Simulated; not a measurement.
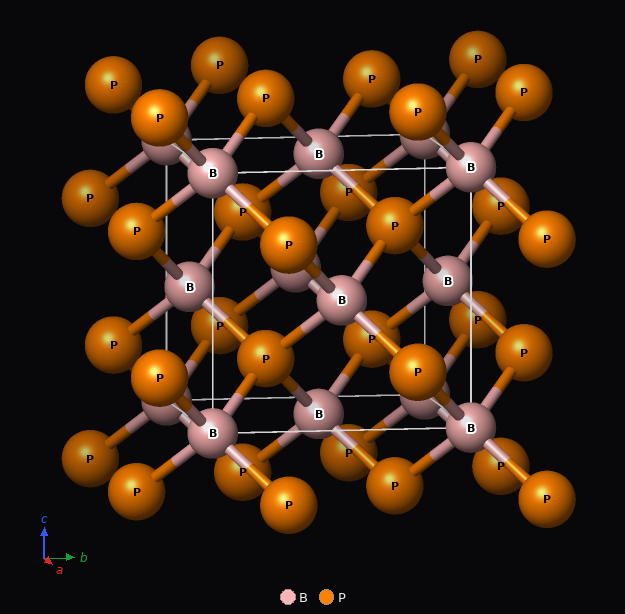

Ball-and-stick drawing of the structure, looking slightly off an axis. Atoms at the boundary of the conventional unit cell (the box) are drawn once for each face, edge or corner they touch. Neighbours across the faces are drawn wherever a bond reaches them. Cell: a = 4.55 Å, b = 4.55 Å, c = 4.55 Å, α = 90.00°, β = 90.00°, γ = 90.00°.

The structure comes from a structure as deposited in the Crystallography Open Database. Earlier steps of the study, as a rule a relaxation of our own, may have changed the cell and positions, so they can lie some per cent off the listed ones. It was the input of a calculation with the program.

State composition, symmetry and coordination.

Formula: BP. The atoms follow space group F-43m (No. 216); the Bravais lattice is face-centred cubic. Among the common structure types it is zinc blende (sphalerite type). It has 8 atoms to the cell (4 B, 4 P). Each B is bonded to four P in a tetrahedral arrangement at about 2.0 Å. P is coordinated by four B in a tetrahedral arrangement at about 2.0 Å. The bonds build a three-dimensional framework.

Electronic-structure method: DFT PBE, scalar-relativistic, plane waves, PAW. Parameters: plane-wave cutoff 420 eV, k-points about 0.24 Å⁻¹ apart, Gaussian smearing of 0.02 eV, no spin polarisation.

What is the electronic character?

A semiconductor at this level, with a gap of 1.25 eV, indirect.

What net charge does each kind of atom have (Bader)?

B +0.46 e; P -0.46 e.

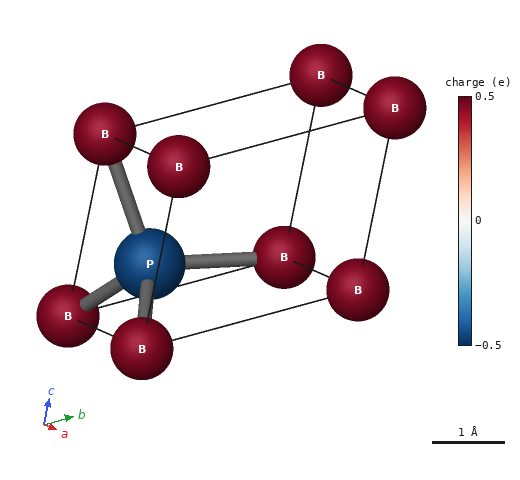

The atoms coloured by those charges. The run's cell of 2 atoms is drawn, so axes and origin can differ from the first picture.

Is the structure in equilibrium?

Yes. All forces vanish to within 0.01 eV/Å. The pressure is 0.0 GPa, close to zero.

Timing: a run of the PBE single point behind this (2 atoms in its input) took 23 s of wall time on one thread of Arm Neoverse V1. Launch command: `dft run input.yaml --threads 1 --pin off --max-ram 2560MiB --backend cpu --events-out ev --progress --plain --runs-dir out`. The host was shared with other jobs. The program was a development build.
